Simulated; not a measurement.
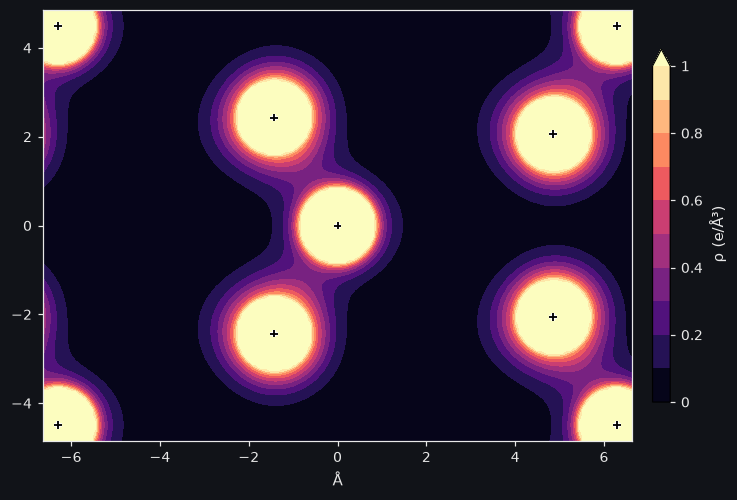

The valence pseudo-density on a plane through atoms (crosses mark nuclei in the plane).

These are results of DFT, r2SCAN, plane waves, PAW, not measurements.

Candidates:
A. CdGa2Te4, a = 6.22 Å, b = 6.22 Å, c = 11.88 Å, α = 90.00°, β = 90.00°, γ = 90.00°. Space group I-4; a structure from a database of computed crystals, not necessarily the ambient phase; started from the database structure prototype, which need not be the ambient phase.
B. As2Ru, a = 5.44 Å, b = 6.20 Å, c = 3.00 Å, α = 90.00°, β = 90.00°, γ = 90.00°. Space group Pnnm; a structure from a database of computed crystals, not necessarily the ambient phase; started from the database structure prototype, which need not be the ambient phase; computed without spin polarisation.
C. CdIn2Te4, a = 6.36 Å, b = 6.36 Å, c = 12.58 Å, α = 90.00°, β = 90.00°, γ = 90.00°. Space group I-4; a structure from a database of computed crystals, not necessarily the ambient phase; started from the database structure prototype, which need not be the ambient phase.

Q: Which candidate gave the map?

A: Candidate C: CdIn2Te4 on the (11̄0) plane of the conventional cell, which holds In and Te. In–Te (2.82 Å): ρ at the midpoint is about 0.37 e/Å³.

Wall-clock times: r2SCAN single point (7 atoms), 51 s; r2SCAN relaxation (2 runs, 6 to 7 atoms), 56 s to 4.4 min each. They ran on 2 threads of AMD EPYC 7R13 (Zen 3). Launch command: `dft run input.yaml --threads 2 --pin off --max-ram 29491MiB --backend cpu --events-out ev --progress --plain --runs-dir out`. This isn't a like-for-like benchmark. The hosts were shared with other jobs. The program was a development build.
